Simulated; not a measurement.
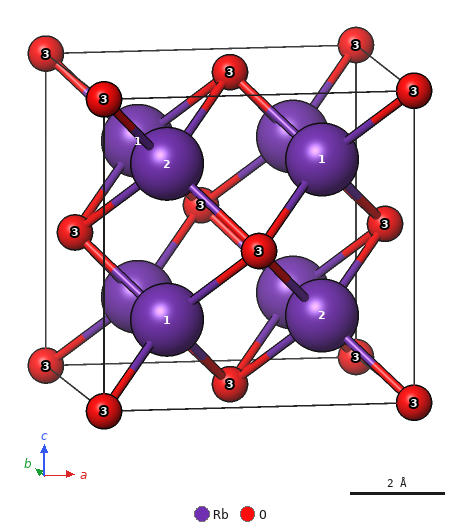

The starting point is a symmetric starting cell of Rb$_{2}$O. A ball-and-stick model of the conventional cell (4 times the calculation's cell), seen slightly off an axis. Lengths and directions refer to the drawn axes.

Computed with an electronic-structure code, DFT PBE, scalar-relativistic, plane waves, PAW. Set-up: plane-wave cutoff 420 eV; k-point mesh 8 × 8 × 8; occupations gaussian; smearing width 0.02 eV; no spin polarisation.

Now this is done to it. All lengths are scaled by −1.1 % (volume −3.2 %), the atoms keeping their fractional coordinates. No relaxation follows. The starting cell wasn't computed here and needn't be at equilibrium, so the pressure needn't be due to the change alone.

What is the effect?

The pressure is 2.5 GPa (not all of it need come from the change, since the unchanged cell can be under pressure at this level too). All forces vanish by symmetry. Some distances before and after: O–Rb 2.919 → 2.887 Å. The space group stays Fm-3m (No. 225).

Time and hardware: the PBE single point behind this (3 atoms in its input) took 5.4 s of wall time on one thread (processor not recorded). Command: `dft run input.yaml --threads 1 --pin off --max-ram 1331MiB --backend cpu --events-out ev --progress --plain --runs-dir out`. The program was a development build.
